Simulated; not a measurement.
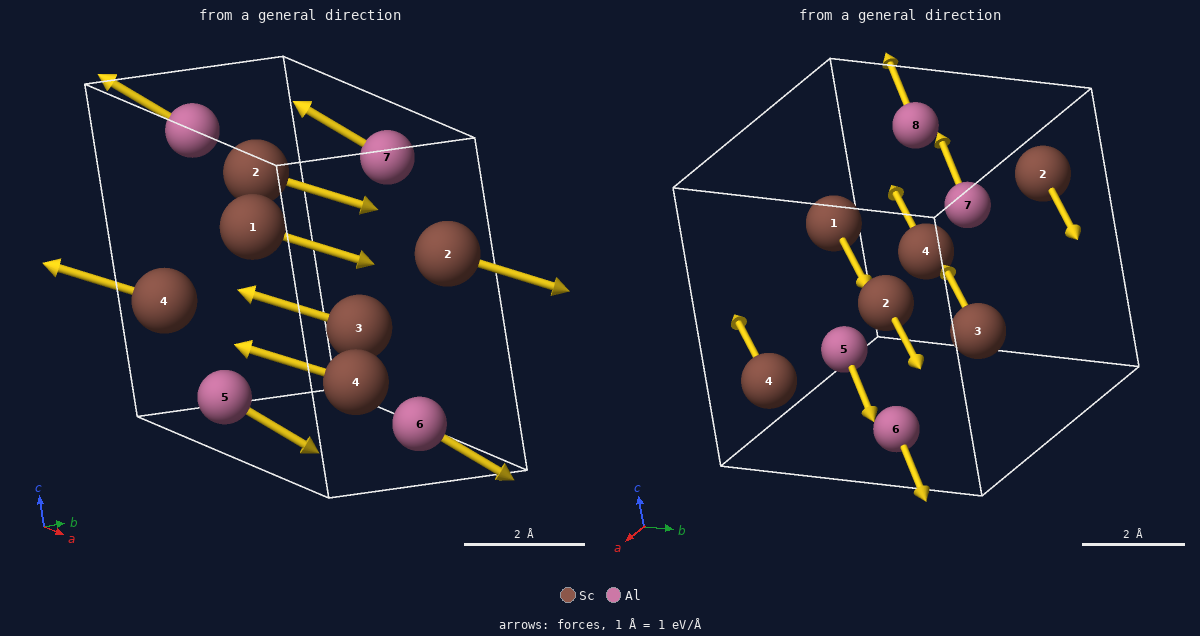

Spheres-only representation of a periodic structure, projected from two general directions. The edges of the simulation cell are marked. The arrows are the computed forces on the atoms.

System: ScAl. Setup: unnamed code, DFT PBEsol, scalar-relativistic, plane waves, PAW; a kinetic-energy cutoff of 420 eV, a 10×10×10 k-point mesh, Gaussian smearing of 0.15 eV, no spin polarisation.

Is this an equilibrium geometry?

No. The atoms still feel forces of up to about 1.6 eV/Å, far above a usual threshold of 0.01 to 0.03 eV/Å.

What is the mean force per element?

Mean magnitudes: about Sc 1.6 eV/Å, Al 1.4 eV/Å.

Source of the structure: a structure listed in the Materials Project. The cell was then strained or its atoms displaced on purpose. An electronic-structure calculation with the program was run on it.

Time and hardware: the PBEsol single point behind this (8 atoms in its input) needed 25 s (wall time) on 2 threads of Intel Xeon 6975P-C (Granite Rapids), with a peak memory of 1.2 GiB. The host was shared, so the time is rough. The program was a development build.
